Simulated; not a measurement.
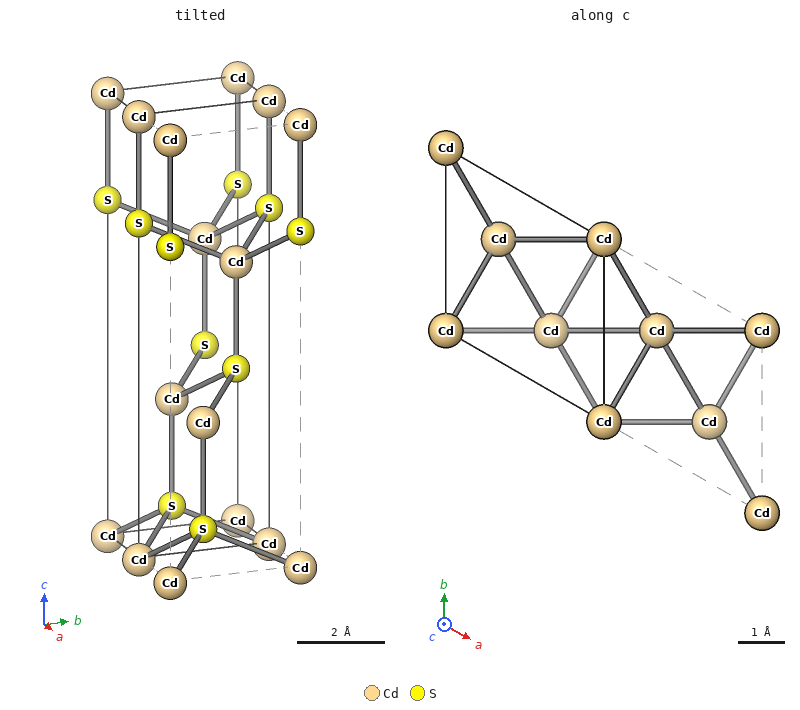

A ball-and-stick rendering, viewed slightly off an axis and along the c axis. A block of 2×1×1 cells is shown, with one conventional unit cell in solid outline. Cell: a = 3.983 Å, b = 3.983 Å, c = 10.399 Å, α = 90.00°, β = 90.00°, γ = 120.00°.

Its composition is CdS. Its lattice is rhombohedral (trigonal R), its space group R3m (No. 160). Cell content 3 Cd, 3 S; Z = 3. About every Cd there are four S in a tetrahedral arrangement at about 2.5 Å. S is coordinated by four Cd in a tetrahedral arrangement at about 2.5 Å. The bonds build a three-dimensional framework.

The structure comes from a structure based on an entry of the Crystallography Open Database. The cell was then strained or its atoms displaced on purpose. The program was used for an electronic-structure calculation on it.

Time and hardware: the PBEsol single point behind this (2 atoms in its input) took 5.2 s of wall time on 2 threads of Intel Xeon 6975P-C (Granite Rapids), with a peak memory of 0.51 GiB. The host was shared with other jobs. The program was a development build.
